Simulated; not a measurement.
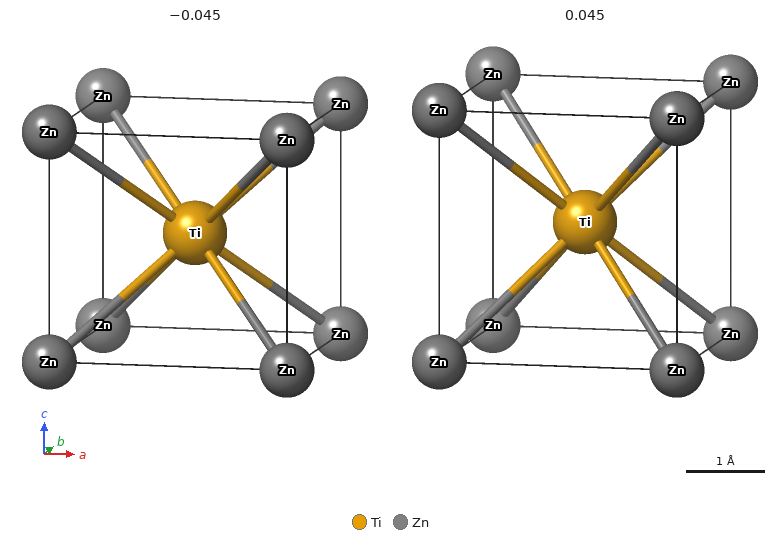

Crystalline TiZn (set up in Pm-3m), under strain along c alone (the other axes held, atoms fixed by symmetry), with energies (extrapolated to zero smearing) counted from the relaxed crystal, which is the row at zero. The picture shows the first and the last member. A ball-and-stick model of the cell of the calculation, seen slightly off an axis.

Computed with an electronic-structure code: DFT PBE, scalar-relativistic, plane waves, PAW. Settings: plane-wave cutoff 420 eV; k-point mesh 14 × 14 × 14; occupations gaussian; smearing width 0.1 eV; no spin polarisation.

```csv
strain,energy (meV/atom),a (Å),c (Å)
−0.045,15.12,3.145,3.004
−0.03,6.40,3.145,3.051
−0.015,1.50,3.145,3.098
0.0,0.00,3.145,3.145
0.015,1.51,3.145,3.193
0.03,?,?,?
0.045,12.43,3.145,3.287
```

Question: One row is withheld. What does the calculation give there?

Answer: A parabola through three neighbouring rows (0.0, 0.015, 0.045) gives, with Lagrange weights, (−0.3333)(0.00) + (1.0000)(1.51) + (0.3333)(12.43) = 5.65 meV/atom. The calculation gives 5.74 meV/atom (a = 3.145 Å, c = 3.240 Å). The estimate is 0.09 meV/atom too low. From the first member to the last: Ti–Ti 3.004 → 3.287 Å, Ti–Zn 2.684 → 2.765 Å.

The whole series:

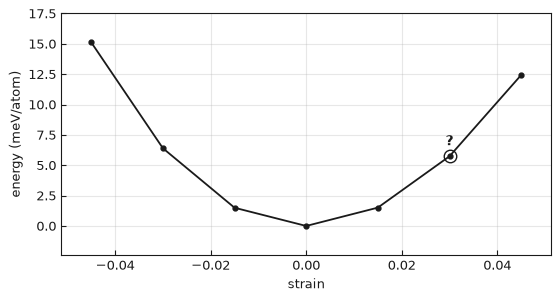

Timing: 7 of the runs behind this (PBE single point; inputs of 2 atoms) needed 3.5 to 5.3 s of wall time each (median 4.9 s), on one thread (processor not recorded). The program was a development build.
